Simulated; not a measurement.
# TiAu (P1): convergence with wavefunction cutoff

Aim: find how far wavefunction cutoff must go before the results for TiAu settle, at r2SCAN. This setting moves, with any that are tied to it; all else stays.

Program: an electronic-structure code. These are calculated values, not measurements. Logs are shortened: lines on timing, memory, paths and dates and some standing lists are left out, and cuts for length are marked.

**1. The cell of the first run**

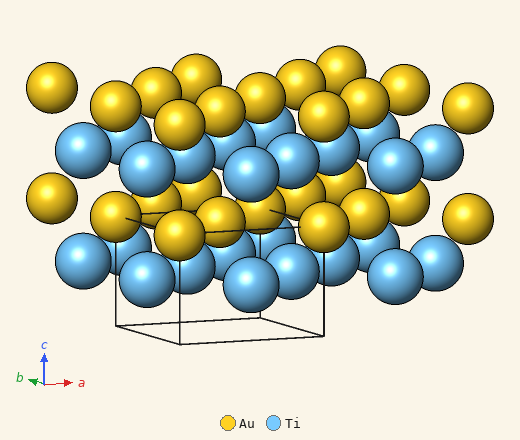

The structure, seen slightly off an axis (gold amber, titanium blue).

The cell isn't the ideal one: atoms moved at random, drawn with an rms of 0.05 Å.

**2. With wavefunction cutoff 200 eV**

Input file input.yaml:

```yaml
crystal:
  lattice:
    - [3.254, 0.0, 0.0]
    - [0.0, 3.254, 0.0]
    - [0.0, 0.0, 3.254]
  atoms:
    - { symbol: Au, position: [0.004254, -0.013781, 0.007394] }
    - { symbol: Ti, position: [0.50773, 0.502898, 0.501756] }
hamiltonian:
  xc: r2scan
  pseudopotentials: { kind: paw }
kpoints:
  mp_grid: { grid: [6, 6, 6] }
scf:
  occupations: { method: gaussian, width: 0.05 }
output:
  forces: true
  stress: true
  eigenvalues: true
basis:
  ecutwfc: "200 eV"
```

Potentials or basis: built-in PAW.

Command:

```sh
dft run input.yaml --threads 2 --pin off --max-ram 5632MiB --backend cpu --events-out ev --progress --plain --runs-dir out
```

Run time: 3.4 s. Hardware: 2 threads of Arm Neoverse V1, shared host; peak memory 0.32 GiB.

Results:

| Property | Result |
| --- | --- |
| Free energy | -15653.2017 eV |
| Pressure | 6.4 GPa |
| Largest force | 0.063 eV/Å |
| Band gap on the k mesh | none (metal or under the smearing width) |

**3. With wavefunction cutoff 250 eV**

input.yaml: that of step 2 with these lines changed.

```diff
@@ -20,2 +20,2 @@
 basis:
-  ecutwfc: "200 eV"
+  ecutwfc: "250 eV"
```

Potentials or basis: built-in PAW.

Command:

```sh
dft run input.yaml --threads 2 --pin off --max-ram 5632MiB --backend cpu --events-out ev --progress --plain --runs-dir out
```

Run time: 4.6 s. Hardware: 2 threads of Arm Neoverse V1, shared host; peak memory 0.34 GiB.

Results:

| Quantity | Value |
| --- | --- |
| Free energy | -15666.2938 eV |
| Pressure | -1.2 GPa |
| Largest force | 0.292 eV/Å |
| Band gap on the k mesh | none (metal or under the smearing width) |

**4. With wavefunction cutoff 300 eV**

input.yaml: that of step 3 with these lines changed.

```diff
@@ -20,2 +20,2 @@
 basis:
-  ecutwfc: "250 eV"
+  ecutwfc: "300 eV"
```

Command:

```sh
dft run input.yaml --threads 2 --pin off --max-ram 5632MiB --backend cpu --events-out ev --progress --plain --runs-dir out
```

Run time: 4.7 s. Hardware: 2 threads of Arm Neoverse V1, shared host; peak memory 0.37 GiB.

What came out:

```
Free energy            : -15668.2641 eV
Pressure               : -1.9 GPa
Largest force          : 0.162 eV/Å
Band gap on the k mesh : none (metal or under the smearing width)
```

**5. With wavefunction cutoff 350 eV**

input.yaml: that of step 4 with these lines changed.

```diff
@@ -20,2 +20,2 @@
 basis:
-  ecutwfc: "300 eV"
+  ecutwfc: "350 eV"
```

Command:

```sh
dft run input.yaml --threads 2 --pin off --max-ram 5632MiB --backend cpu --events-out ev --progress --plain --runs-dir out
```

It took 5.1 s on 2 threads of Arm Neoverse V1, shared host; peak memory 0.39 GiB.

What came out:

```
Free energy            : -15668.4993 eV
Pressure               : -1.4 GPa
Largest force          : 0.171 eV/Å
Band gap on the k mesh : none (metal or under the smearing width)
```

**6. With wavefunction cutoff 400 eV**

input.yaml: that of step 5 with these lines changed.

```diff
@@ -20,2 +20,2 @@
 basis:
-  ecutwfc: "350 eV"
+  ecutwfc: "400 eV"
```

Potentials or basis: built-in PAW.

Command:

```sh
dft run input.yaml --threads 2 --pin off --max-ram 5632MiB --backend cpu --events-out ev --progress --plain --runs-dir out
```

Wall time 7.2 s (2 threads of Arm Neoverse V1, shared host); peak memory 0.42 GiB.

The run converged. Its results:

```yaml
Free_energy: -15668.5134 eV
Pressure: -1.5 GPa
Largest_force: 0.172 eV/Å
Band_gap_on_the_k_mesh: none (metal or under the smearing width)
```

**7. With wavefunction cutoff 450 eV**

input.yaml: that of step 6 with these lines changed.

```diff
@@ -20,2 +20,2 @@
 basis:
-  ecutwfc: "400 eV"
+  ecutwfc: "450 eV"
```

Command:

```sh
dft run input.yaml --threads 2 --pin off --max-ram 5632MiB --backend cpu --events-out ev --progress --plain --runs-dir out
```

Run time: 7.7 s. Hardware: 2 threads of Arm Neoverse V1, shared host; peak memory 0.43 GiB.

It converged, with:

```yaml
Free_energy: -15668.5179 eV
Pressure: -1.5 GPa
Largest_force: 0.172 eV/Å
Band_gap_on_the_k_mesh: none (metal or under the smearing width)
```

**8. With wavefunction cutoff 500 eV**

input.yaml: that of step 7 with these lines changed.

```diff
@@ -20,2 +20,2 @@
 basis:
-  ecutwfc: "450 eV"
+  ecutwfc: "500 eV"
```

Command:

```sh
dft run input.yaml --threads 2 --pin off --max-ram 5632MiB --backend cpu --events-out ev --progress --plain --runs-dir out
```

Wall time 8.2 s (2 threads of Arm Neoverse V1, shared host); peak memory 0.45 GiB.

The run converged. Its results:

| Item | Value |
| --- | --- |
| Free energy | -15668.5221 eV |
| Pressure | -1.4 GPa |
| Largest force | 0.172 eV/Å |
| Band gap on the k mesh | none (metal or under the smearing width) |

**9. With wavefunction cutoff 600 eV**

input.yaml: that of step 8 with these lines changed.

```diff
@@ -20,2 +20,2 @@
 basis:
-  ecutwfc: "500 eV"
+  ecutwfc: "600 eV"
```

Potentials or basis: built-in PAW.

Command:

```sh
dft run input.yaml --threads 2 --pin off --max-ram 5632MiB --backend cpu --events-out ev --progress --plain --runs-dir out
```

It took 13 s on 2 threads of Arm Neoverse V1, shared host; peak memory 0.5 GiB.

Results (log left out):

- Free energy: -15668.5258 eV
- Pressure: -1.4 GPa
- Largest force: 0.173 eV/Å
- Band gap on the k mesh: none (metal or under the smearing width)

**10. With wavefunction cutoff 800 eV**

input.yaml: that of step 9 with these lines changed.

```diff
@@ -20,2 +20,2 @@
 basis:
-  ecutwfc: "600 eV"
+  ecutwfc: "800 eV"
```

Potentials or basis: built-in PAW.

Command:

```sh
dft run input.yaml --threads 2 --pin off --max-ram 5632MiB --backend cpu --events-out ev --progress --plain --runs-dir out
```

Standard output:

```text
Warning: RAYON_NUM_THREADS=2 ignored (pool sized by the plan → 2); use --threads N
Engine: dft, aarch64-unknown-linux-gnu
Pseudopotentials: kind: paw
Pseudopotential: Au, paw, valence charge 19, recommended cutoff 500 eV (meta_gga), Au.paw
Pseudopotential: Ti, paw, valence charge 12, recommended cutoff 500 eV (meta_gga), Ti.paw
Functional definition: r2SCAN
  parameter k0 = 0.174
  parameter k1 = 0.065
  parameter a1 = 4.9479
  exchange = r2scan_x(k0 = k0, k1 = k1, a1 = a1)
  correlation = r2scan_c
Crystal: 2 atoms, lattice volume = 34.455 Å³
Basis set: ecut = 800 eV, 1791 PW (Γ), exchange–correlation on 128×128×128 points (64 copies of the dense FFT grid, shifted against one another)
Bands: 20, of which v1, the nominal top of the filled ones, is band 16 counted from 1 (15 counted from 0)
Symmetry: 1 space group operations
Space group: P1 (ITA 1), of the structure as read, at distance tolerance 3.3e-5 Å
k-points: 112 of 216 (time reversal used)
Non-local potential: Au, projectors of the file, l = 0: 3, l = 1: 2, l = 2: 2, l = 3: 1
Non-local potential: Ti, projectors of the file, l = 0: 3, l = 1: 2, l = 2: 3, l = 3: 1
PAW form: soft (Blöchl's): semilocal exchange-correlation on the pseudo side does not see the compensation charge
PAW frozen core: Au, regenerated for the run's functional (the file was generated under x = pbe(κ = 0.804, μ = 0.2195149727645171), c = pbe(β = 0.06672455060314922))
PAW frozen core: Ti, regenerated for the run's functional (the file was generated under x = pbe(κ = 0.804, μ = 0.2195149727645171), c = pbe(β = 0.06672455060314922))
PAW one-centre angular grid: Au, 590 points (default); XC on 160 Gauss nodes
PAW one-centre angular grid: Ti, 590 points (default); XC on 160 Gauss nodes
Initial density: superposition of atomic densities (neutral atoms: chi_scale 0, normalization atom), corrected by the library's trained network
Initial wavefunctions: pseudopotential atomic-orbital guess
Functional: x = r2scan, c = r2scan; τ floored in thin density (d = 2e-4 eV/Å³)
SCF iter   1: F=—  HF=-15668.555965 eV  |F-HF|=—  |Δ(HF+E_count)|=         —  Δρ=2.48e-2  dr2=3.44e-1  dr2_τ=3.33e-2  ethr=1.77e-3  ⟨swp⟩=4.3  Hψ=8613  notcnv=0
preconditioner: auto → none  [metal: Δε(μ)=0.001 eV  Ē_g=6.633 eV  σ=0.050 eV  W_gap=0.01  n_scr=6 (ndim 8)  ℏωp=24.5 eV  f_vac=0.000  D(μ)=1.37/eV (n_scr^D=6)  sad-step TF]
SCF iter   2: F=—  HF=-15668.522953 eV  |F-HF|=—  |Δ(HF+E_count)|=   3.30e-2  Δρ=4.90e-3  dr2=5.39e-3  dr2_τ=8.83e-3  ethr=1.11e-3  ⟨swp⟩=2.0  Hψ=3599  notcnv=0  defer=10
SCF iter   3: F=—  HF=-15668.527060 eV  |F-HF|=—  |Δ(HF+E_count)|=   4.11e-3  Δρ=3.53e-3  dr2=3.12e-3  dr2_τ=6.16e-4  ethr=1.74e-5  ⟨swp⟩=2.0  Hψ=3596  notcnv=0  defer=10
SCF iter   4: F=—  HF=-15668.527850 eV  |F-HF|=—  |Δ(HF+E_count)|=   7.90e-4  Δρ=9.21e-4  dr2=2.21e-4  dr2_τ=4.53e-5  ethr=1.01e-5  ⟨swp⟩=2.5  Hψ=4460  notcnv=0  defer=10
SCF iter   5: F=—  HF=-15668.527847 eV  |F-HF|=—  |Δ(HF+E_count)|=   2.24e-6  Δρ=3.05e-4  dr2=9.25e-6  dr2_τ=3.11e-6  ethr=7.12e-7  ⟨swp⟩=2.1  Hψ=3441  notcnv=0  defer=10
SCF iter   6: F=—  HF=-15668.527830 eV  |F-HF|=—  |Δ(HF+E_count)|=   1.74e-5  Δρ=4.11e-5  dr2=5.28e-7  dr2_τ=8.33e-8  ethr=2.98e-8  ⟨swp⟩=2.0  Hψ=3854  notcnv=0  defer=10
SCF iter   7: F=-15668.527830 eV  HF=-15668.527830 eV  |F-HF|=1.72e-8  |Δ(HF+E_count)|=   6.36e-8  Δρ=1.08e-5  dr2=4.38e-8  dr2_τ=2.01e-9  ethr=3.23e-10  ⟨swp⟩=5.6  Hψ=9799  notcnv=0
SCF 1 converged in 7 iterations: F = -15668.527830 eV  dr2 = 4.38e-8
SCF converged after 7 iterations
Free energy (F): -15668.527830 eV
Harris-Foulkes:  -15668.527830 eV  (|F-HF|=1.72e-8)
Internal energy: -15668.524547 eV  (E = F + TS)
E sigma→0 (E₀):  -15668.526189 eV
Entropy (-TS):   -0.003283 eV (-1.641 meV/atom)
Fermi energy:    17.339376 eV
--- Per-component energies (eV) ---
  E_band       = -433.030788
  E_kinetic    = 875.407466
  E_local      = -2668.458170  (includes V_loc(G=0)·N_el)
  E_nonlocal   = 79.186316
  E_hartree    = 1121.914502
  E_xc         = -312.120507
  E_vxc        = -442.075765  (∫ρ·V_xc dr)
  E_paw        = -10785.291309  (= ΣΔE_a)
  E_vpaw       = -551.708017  (= ΣTr[D̂ρ^β])
  E_aug_tail   = -0.000026  (compensation charges beyond the density's cutoff)
  E_vtau       = 30.785995  (kinetic-family band-sum trace: ∫τ·v_τ [+ j·A + Jᵃ·Aᵃ] dr)
  E_ewald      = -3978.733041
  E_core_change = -0.429781  (= ΣΔE_core)
  E_smearing   = -0.003283  (= −TS)
  E_closure    = 0.000000  (closes the sum)
  Σ components = -15668.527830   (vs F -15668.527830, Δ=0.00e0)
--- Forces (eV/Å), atoms counted from 1 ---
  atom   1  Au     0.03346334     0.16024856    -0.05429567
  atom   2  Ti    -0.03347490    -0.16031190     0.05431397
  max |Σ_I F_I| component: 6.33e-5 eV/Å
--- Stress (GPa, compression-positive) ---
       -1.428140       0.018331      -0.005424
        0.018331      -1.503129      -0.030079
       -0.005424      -0.030079      -1.432888
  P = ⅓ Tr σ = -1.4547 GPa (-14.547 kbar)
--- Band table (eV; the first three rows and the last of 112) ---
  k-point 0: bands = ["-91.1558", "-42.6858", "-41.9525", "-41.9521", "-41.9506", "-17.7980", "-17.7971", "-17.7953", "8.1665", "10.7356", "10.7424", "12.7092", "12.7182", "12.7185", "17.6223", "17.6399", "19.3238", "19.3240", "19.3308", "24.3050"]
  k-point 1: bands = ["-91.1556", "-42.6874", "-41.9552", "-41.9517", "-41.9500", "-17.8306", "-17.7958", "-17.7940", "8.6598", "10.8784", "11.0260", "12.6004", "12.6071", "12.7847", "17.3739", "17.6435", "18.7384", "18.7463", "19.2001", "22.2805"]
  k-point 2: bands = ["-91.1553", "-42.6907", "-41.9606", "-41.9505", "-41.9489", "-17.8967", "-17.7924", "-17.7905", "9.8177", "11.1873", "11.9070", "12.3894", "12.3917", "12.9262", "16.6698", "16.8479", "17.9177", "17.9306", "18.9444", "20.2297"]
  k-point 111: bands = ["-91.1539", "-42.6547", "-41.9769", "-41.9765", "-41.9751", "-17.9002", "-17.8992", "-17.8975", "11.2824", "11.2835", "11.2836", "13.7999", "13.8010", "15.3155", "15.3230", "15.3233", "19.6073", "19.6077", "19.7790", "24.8973"]
```

It took 18 s on 2 threads of Arm Neoverse V1, shared host; peak memory 0.59 GiB.

Results:

```yaml
Free_energy: -15668.5278 eV
Pressure: -1.5 GPa
Largest_force: 0.173 eV/Å
Band_gap_on_the_k_mesh: none (metal or under the smearing width)
```

**11. Summary**

| wavefunction cutoff | energy less the tightest run, at zero smearing (meV/atom) | pressure (GPa) | largest force (eV/Å) | SCF cycles | CPU time (s) | peak memory (GiB) |
| --- | --- | --- | --- | --- | --- | --- |
| 200 eV | 7663.31 | 6.36 | 0.063 | 9 | 6.5 | 0.32 |
| 250 eV | 1117.03 | -1.22 | 0.292 | 9 | 9 | 0.34 |
| 300 eV | 131.84 | -1.88 | 0.162 | 7 | 9.1 | 0.37 |
| 350 eV | 14.26 | -1.45 | 0.171 | 7 | 10 | 0.39 |
| 400 eV | 7.20 | -1.46 | 0.172 | 7 | 14 | 0.42 |
| 450 eV | 4.97 | -1.46 | 0.172 | 7 | 15 | 0.43 |
| 500 eV | 2.88 | -1.44 | 0.172 | 7 | 16 | 0.45 |
| 600 eV | 1.00 | -1.44 | 0.173 | 7 | 25 | 0.5 |
| 800 eV | 0.00 | -1.45 | 0.173 | 7 | 36 | 0.59 |

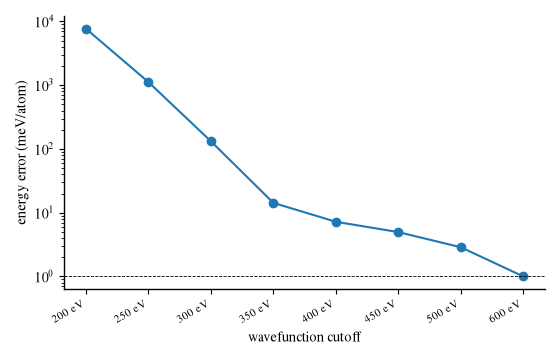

Size of the energy error against the tightest run, which is left out; errors under 0.01 meV/atom are drawn at 0.01, and the dashed line marks 1 meV/atom.

Against the tightest run, the pressure stays within 0.1 GPa from 350 eV on; the largest force stays within 0.005 eV/Å from 350 eV on. Not settled before the last step: the energy (to 1 meV/atom). The tightest run that finished is the yardstick and may itself not be fully converged.
